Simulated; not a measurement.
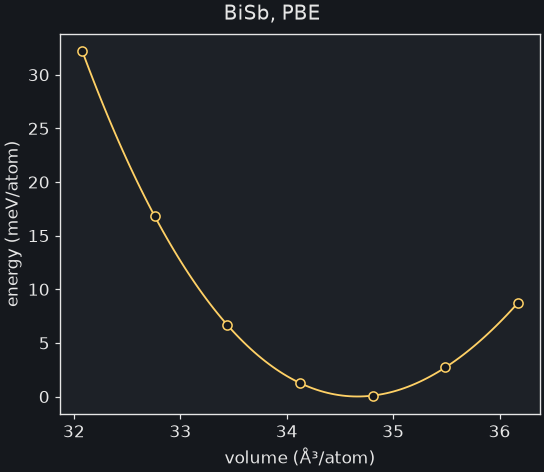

Plotted: energy against volume for BiSb, space group R3m (No. 160).

The given structure:
```xyz
2
Lattice="2.2263 1.2854 3.9751 -2.2263 1.2854 3.9751 0.0000 -2.5707 3.9751" Properties=species:S:1:pos:R:3 pbc="T T T"
Bi    0.0000    0.0000    2.7663
Sb    0.0000    0.0000    9.1591
```

Method: plane-wave DFT, no spin polarisation; energies at scaled volumes of the given cell, shape and fractions fixed, counted from the fit's minimum, third-order Birch-Murnaghan fit. Level: PBE.

```csv
setting,value
k mesh,7×7×7
occupations,Fermi–Dirac
smearing width,0.05 eV
potentials,built-in PAW
wave cutoff,420 eV
density cutoff,1680 eV
```

From this curve and the settings, what does the calculation give for the pressure at the same points?

The pressure falls from 4.29 GPa at volume 32.08 Å³/atom to −1.78 GPa at 36.17 Å³/atom, and changes sign near 34.67 Å³/atom.

| volume (Å³/atom) | pressure (GPa) |
| --- | --- |
| 32.08 | 4.29 |
| 32.76 | 2.98 |
| 33.44 | 1.80 |
| 34.13 | 0.75 |
| 34.81 | −0.19 |
| 35.49 | −1.03 |
| 36.17 | −1.78 |

Keep in mind: spin-orbit coupling left out, heavy elements; the atomic fractions, and in a volume scan the shape, are frozen while scaling, which makes layered, chain and framework solids too stiff.

Run time: the PBE equation of state behind this (2 atoms in its input) took 19 s on 2 threads of Arm Neoverse V2. The host was shared with other jobs. The program was a development build.
